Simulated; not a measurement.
# WSi₆: geometry relaxation (part 1 of 4)

- system: WSi₆ (slab, 7 atoms in the cell)
- method: DFT PBEsol, scalar-relativistic, plane waves, PAW, spin-polarised

The structure derives from a Materials Project entry. The input holds or restrains some coordinates. It belongs to a series of runs on one base structure; here: W over the place (0/6, 1/6) of the surface cell, its height relaxed. Figures and captions count atoms from 1; the log counts them from 0 in places.

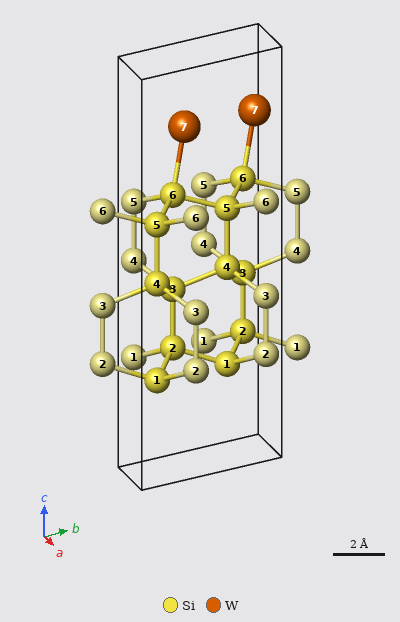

*The structure as given in the input (ball-and-stick view of the 1 × 2 repeat of the cell, with the vacuum cut short, seen slightly off an axis; neighbours outside the cell are drawn fainter; atoms are numbered from 1 in the order of the input). An atom can appear more than once, as a periodic image.*

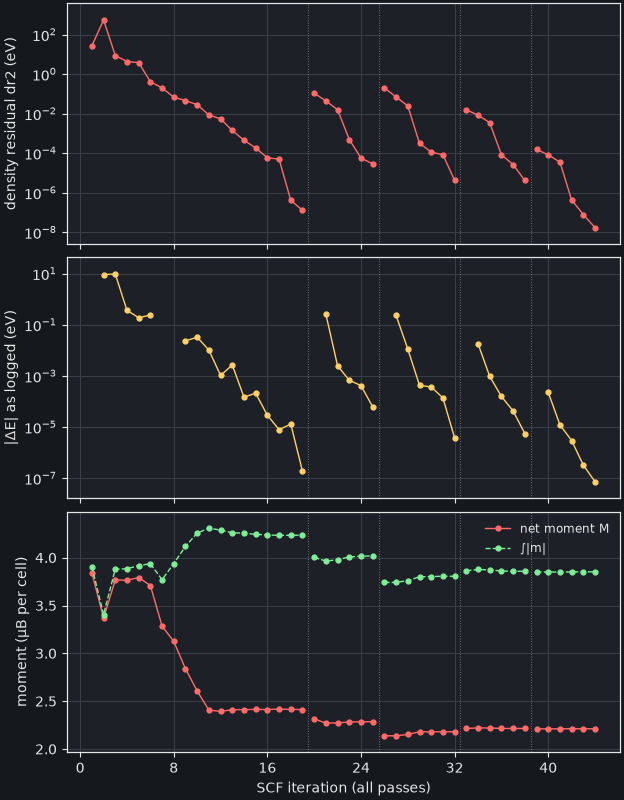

*Convergence of the self-consistent field: density residual dr2, size of the energy change and magnetic moment against the SCF iteration. The dotted lines part the SCF passes of the relaxation: geometry steps, rejected trials and re-solves on a re-selected basis.*

The 5 passes take 6 to 19 iterations each, 44 in all. The net moment goes from 3.8 to 2.2 μB per cell.

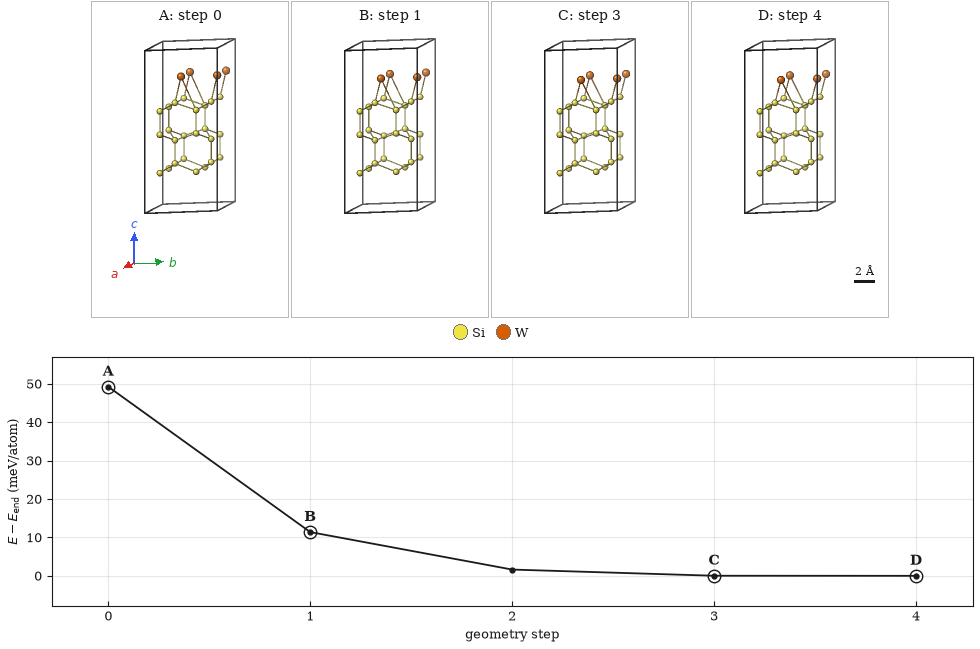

*Frames of the restrained relaxation (ball-and-stick view of the 2 × 2 repeat of the cell, with the vacuum cut short, seen slightly off an axis) above the curves, on which the letters mark them (the first geometry is step 0 here and step 1 in the log).*

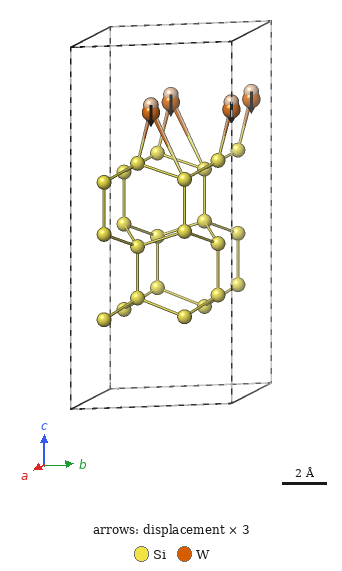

*Start (faint) and end (solid) with the displacements as black arrows, magnified 3 times (ball-and-stick view of the 2 × 2 repeat of the cell, with the vacuum cut short, seen slightly off an axis).*

W7 moves most: 0.34 Å. Si stays in place. The cell stays as it was. Among the contacts that change: Si6–W7 2.735 → 2.405 Å, Si5–W7 3.733 → 3.433 Å. Among the angles that change: Si5–W7–Si6 38.0° → 42.2°, Si4–Si5–W7 153.1° → 150.6°, Si6–Si5–W7 46.9° → 44.4°. After 4 geometry steps the energy has fallen by 49.2 meV per atom. The largest force component left free by the constraints goes from 1.6 to 0.00066 eV/Å. (Atoms are counted from 1 in the order of the input.)

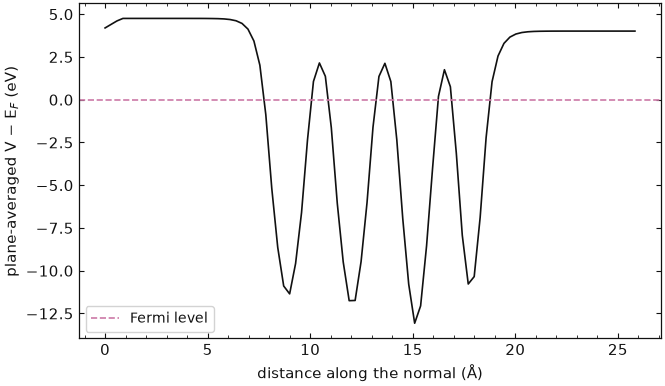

*Plane average of the electrostatic potential energy of an electron across the cell, from the Fermi level.*

The vacuum level lies 4.01 eV above the Fermi level on the upper side and 4.75 eV on the lower.

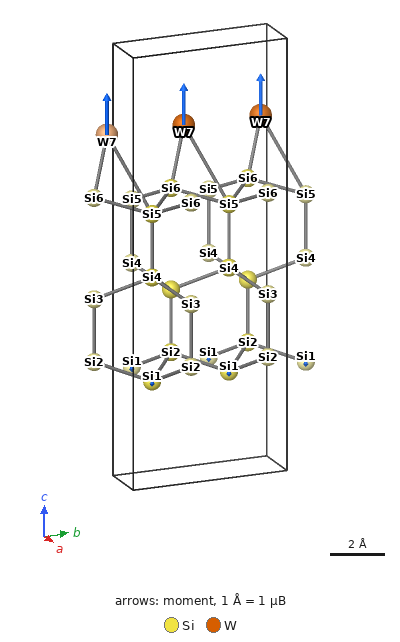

*Magnetic moments of the sites as blue arrows (ball-and-stick view of the 1 × 2 repeat of the cell, with the vacuum cut short, seen slightly off an axis; neighbours outside the cell are drawn fainter; atoms are numbered from 1 in the order of the input); small moments hardly show. The run is collinear, so the axis drawn is arbitrary.*

Site moments: W7 (1.58 μB); Si1 (−0.20 μB). They are counted near the atoms and needn't add up to the moment of the cell.

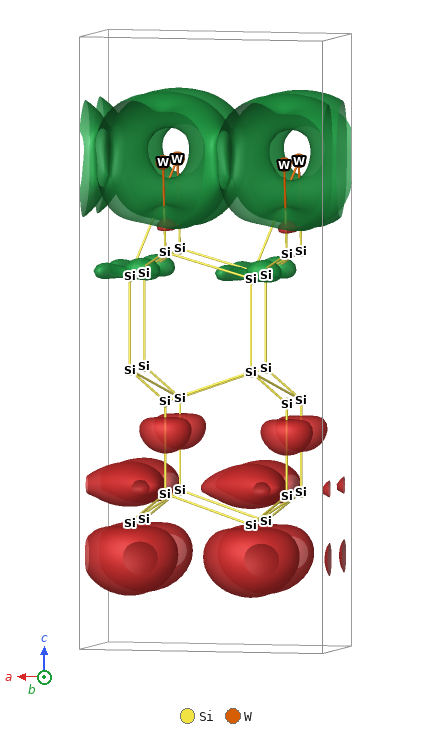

*Isosurfaces of the magnetisation density (up minus down) at +0.02 (green) and −0.02 e/Å³ (red), seen at an oblique angle. Sticks mark near contacts.*

The largest spin moments sit on W: +1.6 μB in one cell of 7 atoms: a single local moment. The cell of the calculation (7 atoms) carries 2.2 μB net. The fields are those of the smooth PAW valence density.

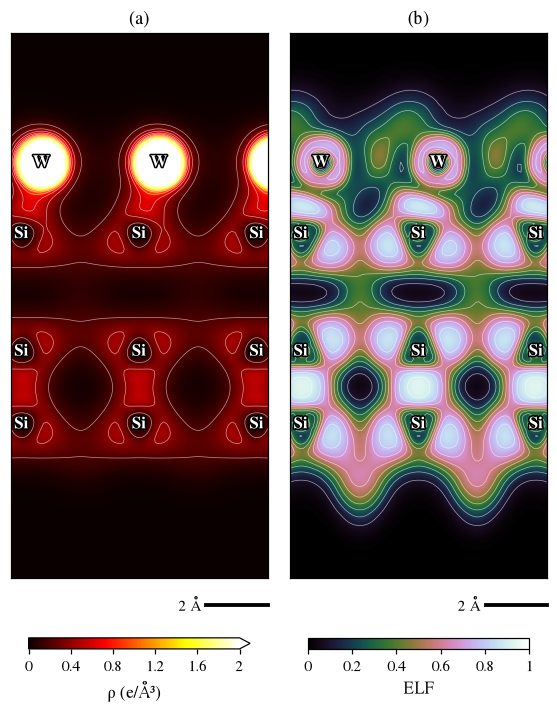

*(a) valence pseudo-density; (b) electron localisation function on the (100) plane of the calculation cell, a cut from vacuum to vacuum.*

Atoms in the plane: Si and W. Si–W (2.41 Å): the density is about 0.68 e/Å³ at the midpoint; the ELF is about 0.65 at the midpoint. Si–Si (2.37 Å): the density is about 0.53 e/Å³ at the midpoint, a local maximum along the line; the ELF peaks at about 0.95 between the atoms (a shared electron pair). The density dies away to nearly zero in the vacuum. The strong features right at W lie inside the PAW spheres (semicore, d or f shells) and say nothing about bonding.

The input that produced these results follows, with the program's output.

Input
```yaml
crystal:
  lattice:
    - [3.8248883545, 0.0, 0.0]
    - [-1.9124441773, 3.3124504817, 0.0]
    - [0.0, 0.0, 26.1211317213]
  atoms:
    - { symbol: Si, position: [0.6666666667, 0.3333333333, 0.325407034] }
    - { symbol: Si, position: [0.3333333333, 0.6666666667, 0.3559122531] }
    - { symbol: Si, position: [0.3333333333, 0.6666666667, 0.44646421] }
    - { symbol: Si, position: [0.6666666667, 0.3333333333, 0.4756407863] }
    - { symbol: Si, position: [0.6666666667, 0.3333333333, 0.5672640819] }
    - { symbol: Si, position: [0.3333333333, 0.6666666667, 0.592936641] }
    - { symbol: W, position: [0.3333333333, 0.8333333333, 0.694769901], spin: 4.0 }
basis:
  ecutwfc: 420
kpoints:
  mp_grid: { grid: [9, 9, 1] }
hamiltonian:
  xc: pbesol
scf:
  occupations: { method: gaussian, width: 0.05 }
output:
  forces: true
  eigenvalues: true
  populations: true
  write_density: true
  write_potential: true
  elf: true
  volumetric_format: npy
magnetization:
  spin_polarized: true
relax:
  adjacent_minimum: "off"
  f_tol: 0.02
  max_steps: 25
  constraints: [{ sites: [0, 1, 2, 3, 4, 5] }, { site: 6, fix: xy }]
efield:
  axis: 3
  dipole_correction: true
  ramp_width: 0.04
```

Command:
```bash
dft run input.yaml --threads 1 --pin off --max-ram 2560MiB --backend cpu --events-out ev --progress --plain --runs-dir out
```

What the program printed
```
Engine: dft, aarch64-unknown-linux-gnu
Pseudopotentials: kind: paw
Pseudopotential: Si, paw, valence charge 4, recommended cutoff 420 eV (normal), Si.paw
Pseudopotential: W, paw, valence charge 14, recommended cutoff 420 eV (normal), W.paw
Functional definition: PBEsol
  exchange = pbesol_x
  correlation = pbesol_c
Crystal: 7 atoms, lattice volume = 330.948 Å³
Basis set: ecut = 420 eV, 6459 PW (Γ), exchange–correlation on 54×54×360 points (8 copies of the dense FFT grid, shifted against one another)
Bands: 28, of which v1, the nominal top of the filled ones, is band 19 counted from 1 (18 counted from 0)
Symmetry: 1 space group operations
k-points: 41 of 81 (time reversal used)
Non-local potential: Si, projectors of the file, l = 0: 2, l = 1: 2, l = 2: 2
Non-local potential: W, projectors of the file, l = 0: 3, l = 1: 2, l = 2: 2, l = 3: 1
PAW form: soft (Blöchl's): semilocal exchange-correlation on the pseudo side does not see the compensation charge
PAW frozen core: Si, regenerated for the run's functional, and the local potential with it (the file was generated under x = pbe(κ = 0.804, μ = 0.2195149727645171), c = pbe(β = 0.06672455060314922))
PAW frozen core: W, regenerated for the run's functional, and the local potential with it (the file was generated under x = pbe(κ = 0.804, μ = 0.2195149727645171), c = pbe(β = 0.06672455060314922))
PAW one-centre angular grid: Si, 110 points (default); XC on 64 Gauss nodes
PAW one-centre angular grid: W, 590 points (default); XC on 64 Gauss nodes
Initial density: superposition of atomic densities (neutral atoms: chi_scale 0, normalization atom)
Starting moments: Σ|m| = 4 μB on 1 of 7 sites
Initial wavefunctions: pseudopotential atomic-orbital guess
Functional: x = pbesol(κ = 0.804, μ = 0.12345679012345678), c = pbesol(β = 0.046)
```

The PBEsol relaxation behind this (7 atoms in its input) took 8 min of wall time on one thread of Arm Neoverse V2, with a peak memory of 0.99 GiB. The host was shared, so the time is rough. The program was a development build.
